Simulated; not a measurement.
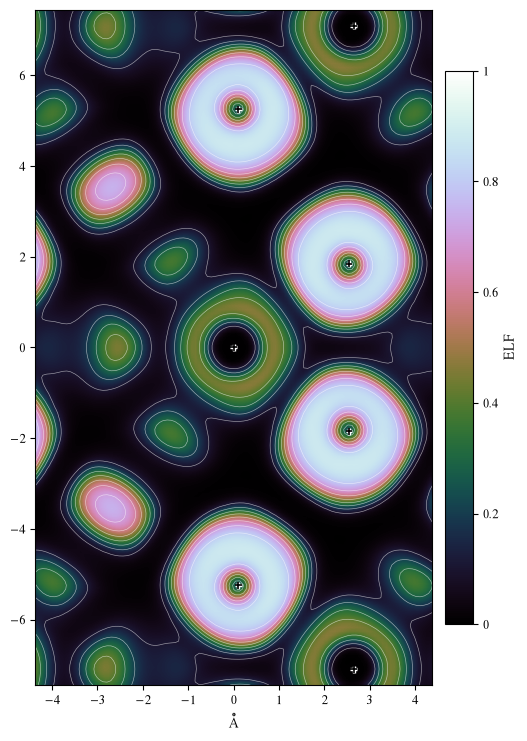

The electron localisation function on a plane through atoms (crosses mark nuclei in the plane).

All numbers below come from DFT PBE, scalar-relativistic, plane waves, PAW.

Candidates:
A. Cs₂SnI₆, a = 12.04 Å, b = 12.04 Å, c = 12.04 Å, α = 90.00°, β = 90.00°, γ = 90.00°. Space group Fm-3m.
B. BaS, a = 6.43 Å, b = 6.43 Å, c = 6.43 Å, α = 90.00°, β = 90.00°, γ = 90.00°. Space group Fm-3m.
C. CsPb₂Cl₅, a = 8.07 Å, b = 8.07 Å, c = 14.19 Å, α = 90.00°, β = 90.00°, γ = 90.00°. Space group I4/mcm; changed on purpose from its base cell (volume × 0.88, shape and atoms relaxed); computed pressure about 2 GPa in this cell.

Question: Which system is this?

Answer: Candidate C: CsPb₂Cl₅ on the (100) plane of the conventional cell, which holds Pb and Cl. Pb–Cl (3.15 Å): the ELF is about 0.15 at the midpoint: no localised pair shows between them.

Timing: 3 timed runs behind this (inputs of 2 to 16 atoms) needed 17 s to 2.1 min of wall time each, on 1 to 8 threads of various AMD EPYC and Intel Xeon processors. The hosts were shared, so the times are rough. The program was a development build.
